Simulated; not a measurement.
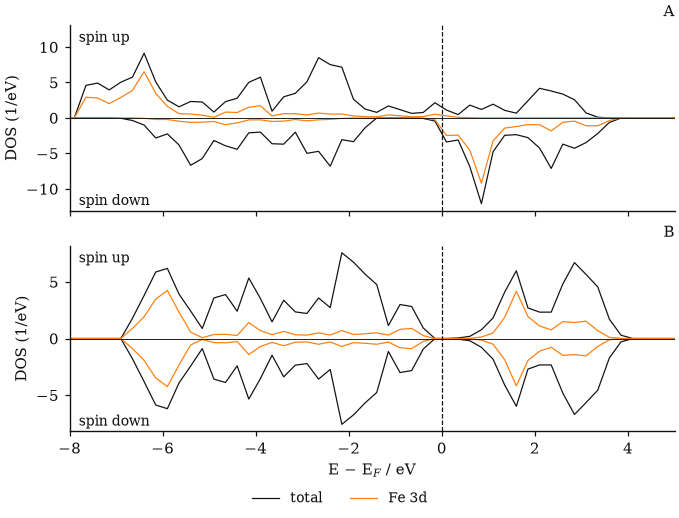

Spin-resolved densities of states of FeBiO₃, space group R-3m (No. 166), 10 atoms in the cell, a database entry, rescaled, in two magnetic states on the same cell (spin down negative; each from its own Fermi level). Level of theory: DFT with PBE, PAW plane waves, Ueff = 2.19 eV on Fe d, spin-polarised, 4×4×4 k mesh.

Q: Which panel is which state: ferromagnetic and antiferromagnetic?

A: A is ferromagnetic (net moment 9.1 μB, local moments 9.2 μB in all, metal); B is antiferromagnetic (net moment 0.0 μB, local moments 8.4 μB in all, gap 0.26 eV). Unequal spin channels mark a net moment; equal ones mean that moments cancel or are absent.

Q: Which of these states is lowest in energy?

A: The antiferromagnetic one; the ferromagnetic state lies 59 meV an atom higher. Other orders weren't compared here.

Spin-orbit coupling is left out, which matters for Bi.

Timing: of two timed runs behind this (inputs of 10 atoms), the shorter needed 49 s of wall time and the longer 1.9 min, on 2 threads (processor not recorded). The program was a development build.
